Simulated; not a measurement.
## Electronic structure of Al15As16 (cell with a defect) in real space

The calculation's input:

```
crystal:
  lattice:
    - [-5.7279123196, 5.7279123196, -5.7279123196]
    - [-5.7279123196, -5.7279123196, 5.7279123196]
    - [5.7279123196, 5.7279123196, 5.7279123196]
  atoms:
    - { symbol: Al, position: [0.5017179843, -0.0046134031, 0.5] }
    - { symbol: Al, position: [0.5017179843, 0.75, 0.7453865969] }
    - { symbol: Al, position: [0.25, 0.25, 0.5] }
    - { symbol: Al, position: [0.2436686126, -0.0017179843, 0.7482820157] }
    - { symbol: Al, position: [0.25, 0.75, 0.0] }
    - { symbol: Al, position: [-0.0046134031, 0.5017179843, 0.5] }
    - { symbol: Al, position: [-0.0017179843, 0.2436686126, 0.7482820157] }
    - { symbol: Al, position: [-0.0017179843, -0.0017179843, -0.0063313874] }
    - { symbol: Al, position: [-0.0046134031, 0.75, 0.2517179843] }
    - { symbol: Al, position: [0.75, 0.5017179843, 0.7453865969] }
    - { symbol: Al, position: [0.75, 0.25, 0.0] }
    - { symbol: Al, position: [0.75, -0.0046134031, 0.2517179843] }
    - { symbol: Al, position: [0.5046134031, 0.5046134031, 0.0063313874] }
    - { symbol: Al, position: [0.5046134031, 0.2563313874, 0.2546134031] }
    - { symbol: Al, position: [0.2563313874, 0.5046134031, 0.2546134031] }
    - { symbol: As, position: [-0.01548351, -0.01548351, 0.73451649], spin: 0.75 }
    - { symbol: As, position: [0.75, 0.2497863789, 0.7485513097] }
    - { symbol: As, position: [0.75, -0.0014486903, -0.0002136211] }
    - { symbol: As, position: [0.5014486903, 0.5014486903, 0.7512350693] }
    - { symbol: As, position: [0.4987649307, 0.2502136211, 0.0002136211] }
    - { symbol: As, position: [0.5014486903, 0.0012350693, 0.2514486903] }
    - { symbol: As, position: [0.2497863789, 0.75, 0.7485513097] }
    - { symbol: As, position: [0.2502136211, 0.4987649307, 0.0002136211] }
    - { symbol: As, position: [0.2502136211, 0.2502136211, 0.2487649307] }
    - { symbol: As, position: [0.2497863789, -0.0014486903, 0.5] }
    - { symbol: As, position: [-0.0014486903, 0.75, -0.0002136211] }
    - { symbol: As, position: [0.0012350693, 0.5014486903, 0.2514486903] }
    - { symbol: As, position: [-0.0014486903, 0.2497863789, 0.5] }
    - { symbol: As, position: [0.75, 0.75, 0.26548351], spin: 0.75 }
    - { symbol: As, position: [0.75, 0.51548351, 0.5], spin: 0.75 }
    - { symbol: As, position: [0.51548351, 0.75, 0.5], spin: 0.75 }
  host:
    lattice:
      - [0.0, 2.8639561598, 2.8639561598]
      - [2.8639561598, 0.0, 2.8639561598]
      - [2.8639561598, 2.8639561598, 0.0]
    atoms:
      - { symbol: Al, position: [0.0, 0.0, 0.0] }
      - { symbol: As, position: [0.75, 0.75, 0.75] }
basis:
  ecutwfc: 420
  xc_grid: 2
kpoints:
  mp_grid: { grid: [2, 2, 2], shift: [0.0, 0.0, 0.0] }
hamiltonian:
  xc: pbe
scf:
  occupations: { method: gaussian, width: 0.01 }
output:
  forces: true
  stress: false
  eigenvalues: true
  populations: true
  charged_corrections:
    defect_position: [0.75, 0.75, 0.5]
    epsilon: [[11.5641, 0.0, 0.0], [0.0, 11.5641, 0.0], [0.0, 0.0, 11.5641]]
  write_density: true
  write_potential: true
  elf: true
  volumetric_format: npy
magnetization:
  spin_polarized: true
relax:
  adjacent_minimum: "off"
  f_tol: 0.025
  max_steps: 45
```

Run with:

```sh
dft run input.yaml --threads 4 --pin off --max-ram 8192MiB --backend cpu --events-out ev --progress --plain --runs-dir out
```

The fields are those of the run's last geometry, not of the input's.

Spin-polarised.

The calculation used an electronic-structure code, DFT PBE, scalar-relativistic, plane waves, PAW.

In a PAW calculation such maps are meaningful between the atoms, not at the nuclei.

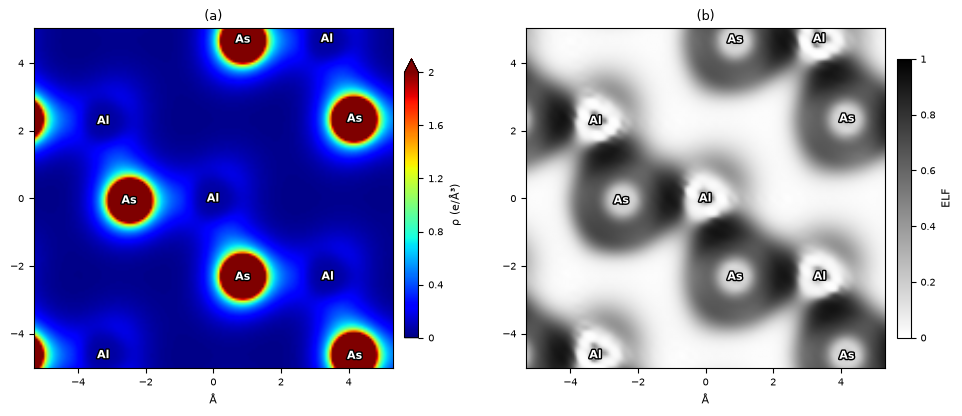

Figure 1. (a) valence charge density (pseudo); (b) electron localisation function on the (010) plane of the calculation cell.

**Describe what can be read from this map.**

- The plane passes through Al and As nuclei.
- Al–As (2.48 Å): the density is about 0.46 e/Å³ at the midpoint; the ELF peaks at about 0.90 between the atoms.
- Between the atoms the lowest density in this plane is 0.02 e/Å³.

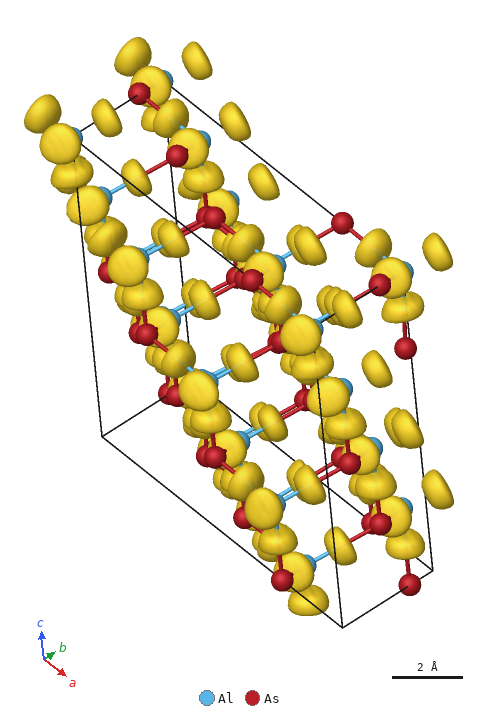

Figure 2. Isosurface of the electron localisation function at 0.8 (yellow), seen slightly off an axis. Only the valence region is drawn (cores and ρ < 0.01 e/Å³ removed). Sticks mark near contacts.

**Where are the electrons localised?**

The ELF exceeds this value in 60 regions between bonded Al–As atoms, counted in one cell of 31 atoms. Any copies at cell faces, edges or corners count once.

**Does the calculation give a band gap?**

It has no gap at the Fermi level in this calculation.

A run of the PBE relaxation behind this (31 atoms in its input) needed 66 s of wall time on 4 threads of Arm Neoverse N1, with a peak memory of 2.6 GiB. The machine was shared, so the time is rough. The program was a development build.
